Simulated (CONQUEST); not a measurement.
**LiBr: 7 runs along one coordinate**

System: LiBr (4 atoms in the cell).
Method: Kohn-Sham DFT of a periodic cell, PBEsol, PseudoDojo NC PBEsol, no spin polarisation (CONQUEST 1.3).

The 7 runs differ only in the geometry, by an even scaling of the cell at fixed fractional positions. The structure derives from an entry of the Crystallography Open Database.

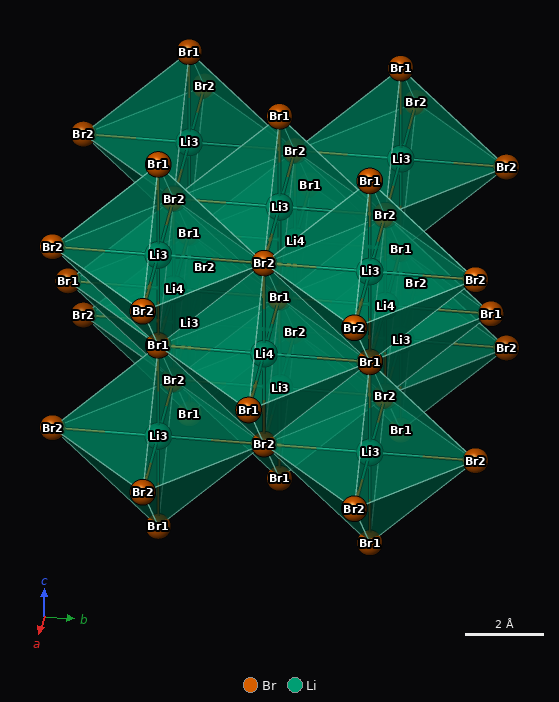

Figure 1. The structure of run 4 (polyhedral view of the cell 2 times as large as that of the calculation, set on its symmetry axes, seen at an oblique angle; polyhedra are completed across the faces of the cell; atoms are numbered from 1 in the order of the input). An atom can appear more than once, as a periodic image.

**Input of run 4**
```
IO.Title LiBr
IO.Coordinates coords.dat
IO.FractionalAtomicCoords T
IO.Iprint 2
IO.Iprint_init 1
General.NumberOfSpecies 2
General.PseudopotentialType hamann
AtomMove.TypeOfRun static
AtomMove.FullStress T
Grid.PointsAlongX 40
Grid.PointsAlongY 40
Grid.PointsAlongZ 60
DM.SolutionMethod diagon
Diag.MPMesh T
Diag.GammaCentred T
Diag.MPMeshX 7
Diag.MPMeshY 7
Diag.MPMeshZ 5
Diag.kT 0.00183747
minE.SCTolerance 1e-6
SC.MaxIters 100
IO.AtomChargeOutput T
%block ChemicalSpeciesLabel
1 79.900 Br
2 6.940 Li
%endblock
```

Command:
```bash
OMP_NUM_THREADS=1 Conquest
```

Lattice vectors (Å) and fractional positions of run 4:
```
   3.890007    0.000000    0.000000
   0.000000    3.890007    0.000000
   0.000000    0.000000    5.501300
Br  0.000000  0.000000  0.500000
Br  0.500000  0.500000  0.000000
Li  0.000000  0.000000  0.000000
Li  0.500000  0.500000  0.500000
```

Run 2 has the same physical settings and fractional positions; its lattice vectors (Å) are:
```
   3.837432    0.000000    0.000000
   0.000000    3.837432    0.000000
   0.000000    0.000000    5.426949
```

**Results, with one run withheld**

```tsv
run	volume per atom (Å³)	free energy per atom, from the lowest run given (meV)	pressure (GPa)	gap on the mesh (eV)
1	19.563	0.39	0.63	5.31
2	19.979	?	?	?
3	20.395	0.00	−0.50	5.11
4	20.812	2.04	−1.04	5.02
5	21.228	5.46	−1.55	4.93
6	21.644	9.99	−1.92	4.84
7	22.060	15.38	−2.23	4.76
```

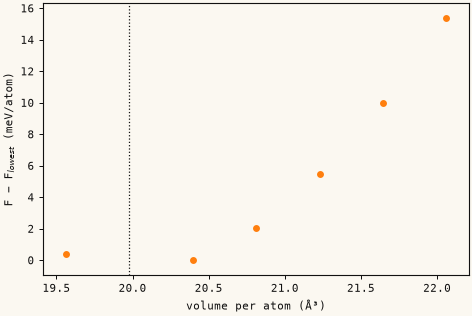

Figure 2. Free energy per atom of the runs given; the dotted line marks run 2.

Estimate the energy of run 2 from the others.

A cubic polynomial in V^(−2/3) (the Birch–Murnaghan form), fitted to the 6 runs given, misses them by at most 0.04 meV per atom. With x = V^(−2/3) − 0.13170 Å⁻², it reads F = 2.8668 − 1782.1 x + 2.1788e+05 x² + 1.5792e+06 x³ (meV per atom). At run 2 it gives −0.67 meV per atom, and the run itself gives −0.60. The slope of the fit gives a pressure −dF/dV of 0.07 GPa there, and the run prints 0.08 GPa. The fit has its minimum at 20.022 Å³ per atom, where V d²F/dV² gives 30.9 GPa: the bulk modulus at this level, since symmetry fixes the shape and the positions. The gap on the mesh goes, without turning, from 5.31 eV in run 1 to 4.76 eV in run 7; run 2 has 5.21 eV. These are gaps of this functional on this mesh, which can miss the band edges; they aren't the measured gap.

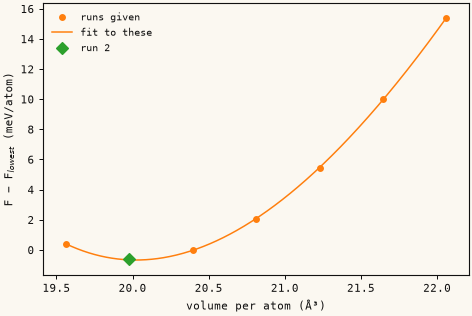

Figure 3. The fit and the withheld run.

**Some lines of the output (run 2)**
```
[...]
      Using Fermi-Dirac smearing
          DFT Total Energy                 :       -45.953651109451471 Ha
          DFT Total Energy                 :       -45.953841385691398 Ha
          DFT Total Energy                 :       -45.953853551123480 Ha
          DFT Total Energy                 :       -45.953854001058133 Ha
          DFT Total Energy                 :       -45.953854009718611 Ha
      |* DFT total energy        =       -45.953854009718611 Ha
    force: Average pressure:      0.07607071 GPa
```

Notes: With a small basis of atomic orbitals these values can differ much from converged plane-wave results.

Time and hardware: 7 timed runs behind this (PBEsol equation of state) took 49 to 57 s of wall time each (median 52 s), on one thread of Intel Xeon Platinum 8259CL (Skylake/Cascade Lake). The hosts were shared with other jobs.
